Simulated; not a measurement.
# Br (Cmce): a series of runs

The runs below take Br through band structure, with LDA, PBE, PBEsol.

Program: an electronic-structure code. These are calculated values, not measurements. Logs are shortened: lines on timing, memory, paths and dates and some standing lists are left out, and cuts for length are marked.

### Step 1. Starting point

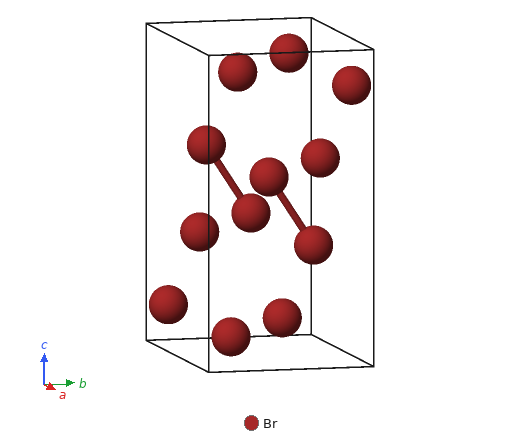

The structure, seen slightly off an axis (bromine red).

### Step 2. Band structure, LDA

The input, input.yaml:

```yaml
crystal:
  lattice:
    - [3.36325, -2.32255, 0.0]
    - [3.36325, 2.32255, 0.0]
    - [0.0, 0.0, 8.7023]
  atoms:
    - { symbol: Br, position: [0.3651, 0.6349, 0.3901] }
    - { symbol: Br, position: [0.1349, 0.8651, 0.8901] }
    - { symbol: Br, position: [0.6349, 0.3651, 0.6099] }
    - { symbol: Br, position: [0.8651, 0.1349, 0.1099] }
hamiltonian:
  xc: lda
  pseudopotentials: { kind: paw }
kpoints:
  mp_grid: { grid: [7, 7, 3] }
  band_path:
    path:
      - [[0.0, 0.0, 0.0], [0.3692207505, -0.3692207505, 0.0], [0.0, -0.5, 0.0], [0.0, -0.5, -0.5], [0.3692207505, -0.3692207505, -0.5], [0.0, 0.0, -0.5], [0.0, 0.0, 0.0], [-0.5, -0.5, 0.0], [-0.3692207505, -0.6307792495, 0.0], [-0.3692207505, -0.6307792495, -0.5], [-0.5, -0.5, -0.5], [-0.5, -0.5, 0.0]]
      - [[0.0, 0.0, -0.5], [-0.5, -0.5, -0.5]]
    npoints: 14
scf:
  occupations: { method: fermi_dirac, width: 0.05 }
  n_extra_bands: 10
output:
  forces: true
  stress: true
  eigenvalues: true
  fatbands: true
```

Potentials or basis: built-in PAW.

On the command line:

```
$ dft run input.yaml --threads 2 --pin off --max-ram 5632MiB --backend cpu --events-out ev --progress --plain --runs-dir out
```

Standard output:

```text
Warning: RAYON_NUM_THREADS=2 ignored (pool sized by the plan → 2); use --threads N
scf.n_extra_bands = 10 over 14 filled bands (N_el = 28.0): the run solves 24 bands
Engine: dft, aarch64-unknown-linux-gnu
Pseudopotentials: kind: paw
Pseudopotential: Br, paw, valence charge 7, recommended cutoff 420 eV (normal), Br.paw
Functional definition: SPW92
  exchange = slater_x
  correlation = pw_c
Crystal: 4 atoms, lattice volume = 135.953 Å³
Basis set: ecut = 420 eV, 2641 PW (Γ)
Bands: 24, of which v1, the nominal top of the filled ones, is band 14 counted from 1 (13 counted from 0)
Symmetry: 8 space group operations
Space group: Cmce (ITA 64), of the structure as read, at distance tolerance 5.1e-5 Å
k-points: 32 of 147
Non-local potential: Br, projectors of the file, l = 0: 2, l = 1: 2, l = 2: 2
PAW form: soft (Blöchl's): semilocal exchange-correlation on the pseudo side does not see the compensation charge
PAW frozen core: Br, regenerated for the run's functional, and the local potential with it (the file was generated under x = pbe(κ = 0.804, μ = 0.2195149727645171), c = pbe(β = 0.06672455060314922))
PAW one-centre angular grid: Br, 110 points (default); XC on 64 Gauss nodes
Initial density: superposition of atomic densities (neutral atoms: chi_scale 0, normalization atom), corrected by the library's trained network
Initial wavefunctions: pseudopotential atomic-orbital guess
Functional: x = slater, c = lda
SCF iter   1: F=—  HF=-10774.932892 eV  |F-HF|=—  |Δ(HF+E_count)|=         —  Δρ=4.17e-3  dr2=1.21e-2  ethr=1.77e-3  ⟨swp⟩=6.7  Hψ=4400  notcnv=0  defer=8
preconditioner: auto → Resta (q_TF=auto, 2.097 Å⁻¹)  ε∞=2.7  [insulator: Δε(μ)=1.736 eV  Ē_g=13.078 eV  σ=0.050 eV  W_gap=1.00  n_scr=22 (ndim 8)  ℏωp=16.9 eV  f_vac=0.000  D(μ)=0.00/eV (n_scr^D=0)  ε∞_Penn≈2.7]
SCF iter   2: F=—  HF=-10774.932133 eV  |F-HF|=—  |Δ(HF+E_count)|=   7.59e-4  Δρ=2.25e-3  dr2=3.95e-3  ethr=4.34e-5  ⟨swp⟩=1.7  Hψ=1272  notcnv=0  defer=65
SCF iter   3: F=—  HF=-10774.931810 eV  |F-HF|=—  |Δ(HF+E_count)|=   3.23e-4  Δρ=2.01e-4  dr2=8.23e-5  ethr=1.41e-5  ⟨swp⟩=1.4  Hψ=790  notcnv=0  defer=65
SCF iter   4: F=—  HF=-10774.931814 eV  |F-HF|=—  |Δ(HF+E_count)|=   3.38e-6  Δρ=6.03e-5  dr2=6.96e-6  ethr=2.94e-7  ⟨swp⟩=2.2  Hψ=1090  notcnv=0  defer=65
SCF iter   5: F=—  HF=-10774.931814 eV  |F-HF|=—  |Δ(HF+E_count)|=   2.45e-8  Δρ=1.55e-5  dr2=3.99e-7  ethr=2.49e-8  ⟨swp⟩=2.0  Hψ=1017  notcnv=0  defer=65
SCF iter   6: F=-10774.931814 eV  HF=-10774.931814 eV  |F-HF|=6.77e-10  |Δ(HF+E_count)|=   7.11e-8  Δρ=3.61e-6  dr2=1.67e-8  ethr=3.57e-10  ⟨swp⟩=10.6  Hψ=4253  notcnv=0
SCF 1 converged in 6 iterations: F = -10774.931814 eV  dr2 = 1.67e-8
NSCF: frozen V_eff on 170 k-points
SCF converged after 6 iterations
Free energy (F): -10774.931814 eV
Harris-Foulkes:  -10774.931814 eV  (|F-HF|=6.77e-10)
Internal energy: -10774.931814 eV  (E = F + TS)
E sigma→0 (E₀):  -10774.931814 eV
Entropy (-TS):   -0.000000 eV (-0.000 meV/atom)
Fermi energy:    2.181659 eV
--- Per-component energies (eV) ---
  E_band       = -120.746343
  E_kinetic    = 528.743035
  E_local      = -953.513608  (includes V_loc(G=0)·N_el)
  E_nonlocal   = 286.944370
  E_hartree    = 239.521400
  E_xc         = -1038.723441
  E_vxc        = -411.975617  (∫ρ·V_xc dr)
  E_paw        = -8644.176233  (= ΣΔE_a)
  E_vpaw       = -49.986740  (= ΣTr[D̂ρ^β])
  E_aug_tail   = -0.000000  (compensation charges beyond the density's cutoff)
  E_ewald      = -1194.553381
  E_core_change = 0.826045  (= ΣΔE_core)
  E_smearing   = -0.000000  (= −TS)
  E_closure    = 0.000000  (closes the sum)
  Σ components = -10774.931814   (vs F -10774.931814, Δ=0.00e0)
--- Forces (eV/Å), atoms counted from 1 ---
  atom   1  Br     0.00000000     0.28935145    -0.63160760
  atom   2  Br     0.00000000    -0.28935145    -0.63160760
  atom   3  Br     0.00000000    -0.28935145     0.63160760
  atom   4  Br     0.00000000     0.28935145     0.63160760
  max |Σ_I F_I| component: 0.00e0 eV/Å
--- Stress (GPa, compression-positive) ---
       -1.064337       0.000000       0.000000
        0.000000      -1.922866       0.000000
        0.000000       0.000000      -0.714602
  P = ⅓ Tr σ = -1.2339 GPa (-12.339 kbar)
--- Band table (eV; the first three rows and the last of 32) ---
  k-point 0: bands = ["-14.7143", "-14.3980", "-11.8916", "-11.2211", "-3.6934", "-2.6772", "-0.9063", "-0.8797", "-0.3869", "-0.3484", "0.3121", "0.9128", "1.2110", "1.2605", "3.0306", "3.8157", "6.8381", "7.6119", "8.3973", "9.9822", "10.0533", "10.3557", "11.4183", "11.6506"]
  k-point 1: bands = ["-14.6451", "-14.4886", "-11.7178", "-11.3845", "-3.4868", "-3.0027", "-0.7376", "-0.6734", "-0.3773", "-0.3580", "0.3057", "0.6552", "1.2231", "1.2478", "3.0961", "3.4725", "7.2996", "7.7308", "8.8639", "9.6439", "10.0161", "10.1367", "11.8511", "11.9326"]
  k-point 2: bands = ["-14.6723", "-14.3842", "-11.8593", "-11.2581", "-3.6953", "-2.7696", "-1.1498", "-1.0796", "-0.5269", "-0.4984", "0.5354", "1.0005", "1.1386", "1.1900", "3.0283", "3.7644", "7.3185", "7.9076", "8.7951", "9.7703", "9.9811", "10.3778", "11.0182", "11.9286"]
  k-point 31: bands = ["-14.4184", "-14.3113", "-11.5876", "-11.3785", "-3.3979", "-3.1538", "-2.1867", "-1.8499", "-1.3669", "-1.0921", "0.3076", "0.3484", "0.7245", "0.9806", "3.1713", "3.3770", "8.9029", "8.9756", "9.7411", "9.8180", "10.4260", "10.9820", "11.9711", "12.4466"]
```

It took 14 s on 2 threads of Arm Neoverse V1, shared host; peak memory 0.48 GiB.

What came out:

```
Free energy             : -10774.9318 eV
Pressure                : -1.2 GPa
Largest force           : 0.695 eV/Å
Band gap on the k mesh  : 1.75 eV, indirect (least direct gap 1.77 eV)
Band gap along the path : 1.71 eV, indirect (least direct gap 1.75 eV)
```

Forces in eV/Å, atoms in the order of the input:
```
Br   0.000  0.289 -0.632
Br   0.000 -0.289 -0.632
Br   0.000 -0.289  0.632
Br   0.000  0.289  0.632
```

Levels at the corners of the path, in eV from the valence-band top:
```csv
point,band 10,band 11,band 12,band 13,band 14,band 15,band 16,band 17,band 18,band 19
Γ,-1.64,-0.98,-0.38,-0.08,-0.03,1.74,2.52,5.54,6.32,7.10
X,-2.54,-1.19,-0.90,-0.35,-0.02,1.97,2.24,7.59,8.16,8.49
S,-2.02,-0.86,-0.86,-0.26,-0.26,2.43,2.43,6.82,6.82,8.90
R,-2.07,-0.55,-0.55,0.00,0.00,2.14,2.14,7.14,7.14,8.31
A,-2.81,-0.55,-0.55,-0.51,-0.51,2.10,2.10,8.11,8.11,8.68
Z,-1.66,-0.86,-0.86,-0.06,-0.06,1.95,1.95,6.31,6.31,8.00
Γ,-1.64,-0.98,-0.38,-0.08,-0.03,1.74,2.52,5.54,6.32,7.10
Y,-2.39,-1.39,-1.20,-0.42,-0.02,1.80,2.19,7.04,7.29,7.40
X1,-2.54,-1.19,-0.90,-0.35,-0.02,1.97,2.24,7.59,8.16,8.49
A1,-2.81,-0.55,-0.55,-0.51,-0.51,2.10,2.10,8.11,8.11,8.68
T,-2.32,-0.95,-0.95,-0.65,-0.65,1.87,1.87,7.72,7.72,8.82
Y,-2.39,-1.39,-1.20,-0.42,-0.02,1.80,2.19,7.04,7.29,7.40
Z,-1.66,-0.86,-0.86,-0.06,-0.06,1.95,1.95,6.31,6.31,8.00
T,-2.32,-0.95,-0.95,-0.65,-0.65,1.87,1.87,7.72,7.72,8.82
```

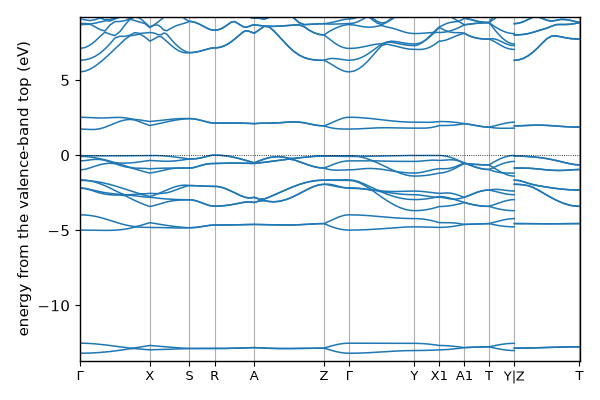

Bands along the path. Deeper bands lie below the picture.

### Step 3. Band structure, PBE

input.yaml, as its differences from that of step 2:

```diff
@@ -11,3 +11,3 @@
 hamiltonian:
-  xc: lda
+  xc: pbe
   pseudopotentials: { kind: paw }
@@ -27,2 +27,2 @@
   eigenvalues: true
-  fatbands: true
+  fatbands: false
```

Potentials or basis: built-in PAW.

On the command line:

```
$ dft run input.yaml --threads 2 --pin off --max-ram 5632MiB --backend cpu --events-out ev --progress --plain --runs-dir out
```

It took 9.3 s on 2 threads of Arm Neoverse V1, shared host; peak memory 0.49 GiB.

Results (log left out):

| Property | Result |
| --- | --- |
| Free energy | -11132.5298 eV |
| Pressure | 1.8 GPa |
| Largest force | 0.870 eV/Å |
| Band gap on the k mesh | 1.90 eV, indirect (least direct gap 1.92 eV) |
| Band gap along the path | 1.86 eV, indirect (least direct gap 1.90 eV) |

Forces on the atoms (eV/Å):
```
Br   0.000  0.417 -0.764
Br   0.000 -0.417 -0.764
Br   0.000 -0.417  0.764
Br   0.000  0.417  0.764
```

Stress tensor (GPa, compression positive):
```
1.22 0.00 0.00
0.00 1.27 0.00
0.00 0.00 3.00
```

Levels at the corners of the path, in eV from the valence-band top:
| point | band 12 | band 13 | band 14 | band 15 | band 16 | band 17 |
| --- | --- | --- | --- | --- | --- | --- |
| Γ | -0.36 | -0.09 | -0.05 | 1.87 | 2.62 | 5.98 |
| X | -0.87 | -0.33 | -0.03 | 2.09 | 2.35 | 7.88 |
| S | -0.81 | -0.25 | -0.25 | 2.53 | 2.53 | 7.14 |
| R | -0.53 | 0.00 | 0.00 | 2.25 | 2.25 | 7.46 |
| A | -0.54 | -0.49 | -0.49 | 2.21 | 2.21 | 8.42 |
| Z | -0.83 | -0.07 | -0.07 | 2.10 | 2.10 | 6.68 |
| Γ | -0.36 | -0.09 | -0.05 | 1.87 | 2.62 | 5.98 |
| Y | -1.15 | -0.40 | -0.03 | 1.93 | 2.30 | 7.32 |
| X1 | -0.87 | -0.33 | -0.03 | 2.09 | 2.35 | 7.88 |
| A1 | -0.54 | -0.49 | -0.49 | 2.21 | 2.21 | 8.42 |
| T | -0.92 | -0.63 | -0.63 | 2.00 | 2.00 | 8.02 |
| Y | -1.15 | -0.40 | -0.03 | 1.93 | 2.30 | 7.32 |
| Z | -0.83 | -0.07 | -0.07 | 2.10 | 2.10 | 6.68 |
| T | -0.92 | -0.63 | -0.63 | 2.00 | 2.00 | 8.02 |

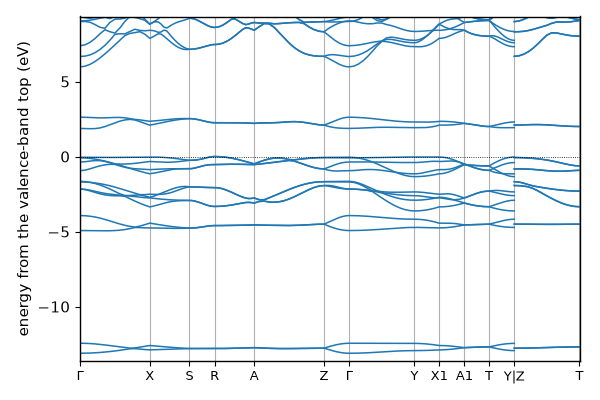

Bands along the path. Deeper bands lie below the picture.

As with any semilocal functional, this PBE gap is likely too small.

### Step 4. Band structure, PBEsol

input.yaml, as its differences from that of step 3:

```diff
@@ -11,3 +11,3 @@
 hamiltonian:
-  xc: pbe
+  xc: pbesol
   pseudopotentials: { kind: paw }
```

On the command line:

```
$ dft run input.yaml --threads 2 --pin off --max-ram 5632MiB --backend cpu --events-out ev --progress --plain --runs-dir out
```

Wall time 9.3 s (2 threads of Arm Neoverse V1, shared host); peak memory 0.49 GiB.

It converged, with:

- Free energy: -10945.6494 eV
- Pressure: 0.1 GPa
- Largest force: 0.722 eV/Å
- Band gap on the k mesh: 1.84 eV, indirect (least direct gap 1.86 eV)
- Band gap along the path: 1.79 eV, indirect (least direct gap 1.84 eV)

Forces on the atoms (eV/Å):
```
Br   0.000  0.315 -0.650
Br   0.000 -0.315 -0.650
Br   0.000 -0.315  0.650
Br   0.000  0.315  0.650
```

Stress tensor (GPa, compression positive):
```
 0.04  0.00  0.00
 0.00 -0.51  0.00
 0.00  0.00  0.79
```

Levels at the corners of the path, in eV from the valence-band top:
```tsv
point	band 12	band 13	band 14	band 15	band 16	band 17
Γ	-0.37	-0.08	-0.04	1.82	2.58	5.77
X	-0.89	-0.34	-0.03	2.04	2.30	7.72
S	-0.84	-0.25	-0.25	2.49	2.49	6.98
R	-0.54	0.00	0.00	2.20	2.20	7.30
A	-0.54	-0.50	-0.50	2.16	2.16	8.26
Z	-0.84	-0.06	-0.06	2.03	2.03	6.51
Γ	-0.37	-0.08	-0.04	1.82	2.58	5.77
Y	-1.17	-0.41	-0.02	1.87	2.26	7.16
X1	-0.89	-0.34	-0.03	2.04	2.30	7.72
A1	-0.54	-0.50	-0.50	2.16	2.16	8.26
T	-0.94	-0.64	-0.64	1.94	1.94	7.87
Y	-1.17	-0.41	-0.02	1.87	2.26	7.16
Z	-0.84	-0.06	-0.06	2.03	2.03	6.51
T	-0.94	-0.64	-0.64	1.94	1.94	7.87
```

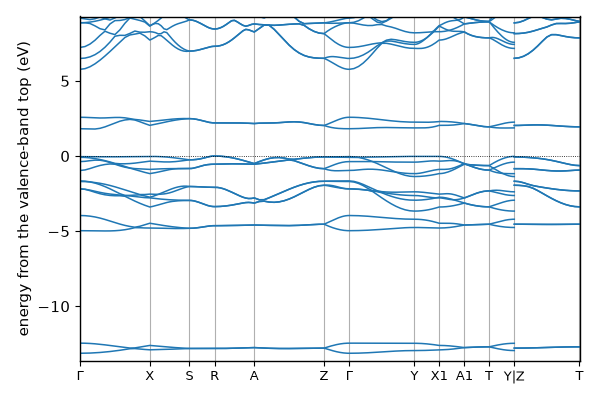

Bands along the path. Deeper bands lie below the picture.

A hybrid or GW would open this gap; PBEsol tends to underestimate it.

### Step 5. The runs side by side

| level | gap on the mesh (eV) | pressure (GPa) | largest force (eV/Å) |
| --- | --- | --- | --- |
| LDA | 1.75 | -1.2 | 0.69 |
| PBE | 1.90 | 1.8 | 0.87 |
| PBEsol | 1.84 | 0.1 | 0.72 |

Alike in all rows: task band structure; potentials or basis built-in PAW; no spin polarisation; cell as given; k mesh 7 × 7 × 3; cutoff (eV) 420; smearing fermi-dirac 0.05 eV.

On the cell as given the gap runs from 1.71 eV (LDA) to 1.86 eV (PBE). The pressure there spans -1.2 GPa (LDA) to 1.8 GPa (PBE); a positive pressure means that this level wants a larger cell, a negative one a smaller.

Absolute energies hang on the potentials; compare differences alone.
